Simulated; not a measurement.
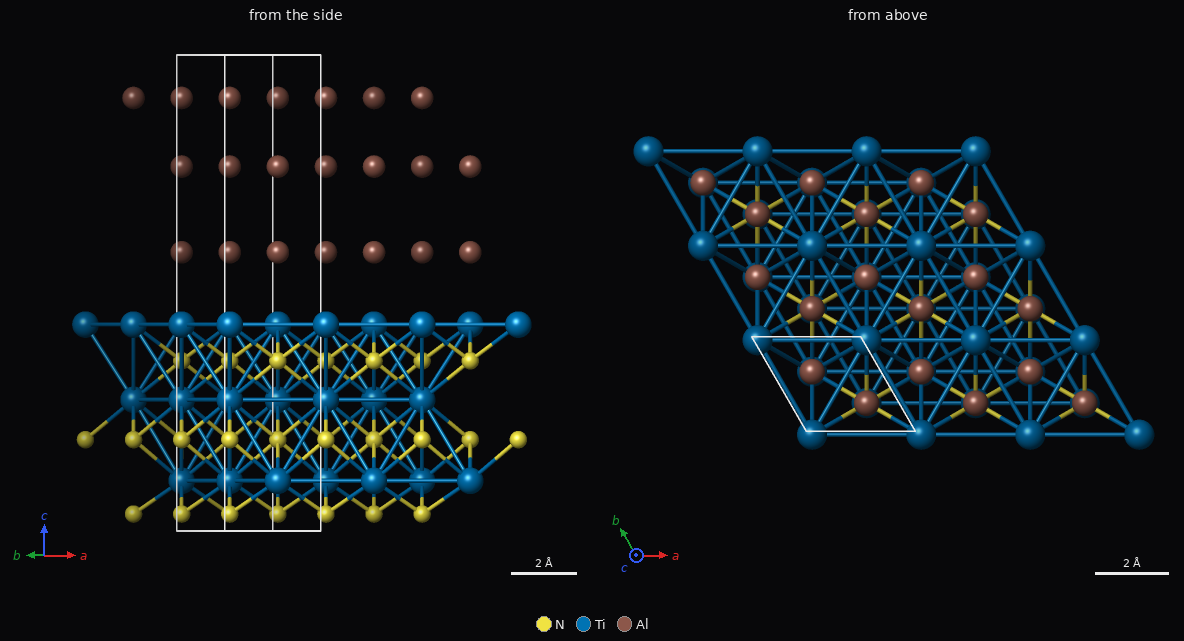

A ball-and-stick picture of a periodic stack of two materials, seen from the side and from above; the box is the simulation cell in a reduced setting, and 3×3 cells are drawn in the plane (a layer on the cell's face shows at both ends).

Describe the two parts of the stack.

TiN (1 1 1) (Fm-3m, 6 atoms) and Al (1 1 1) (Fm-3m, 3 atoms).

Give the in-plane cell and the period of the stack.

The in-plane vectors are 3.00 and 3.00 Å long, those of TiN, to which Al is strained; the stack repeats after 14.9 Å.

The atoms and the stacking vector were relaxed with DFT PBE, scalar-relativistic, plane waves, PAW, the in-plane cell held. The two parents, named as they started, are listed structures, not always the stable forms, and thin layers can change their stacking on relaxation.

Timing: the PBE cell relaxation behind this (9 atoms in its input) needed 63 s of wall time on 4 threads of AMD EPYC 9R45 (Zen 5), with a peak memory of 0.74 GiB. The host was shared with other jobs. The program was a development build.
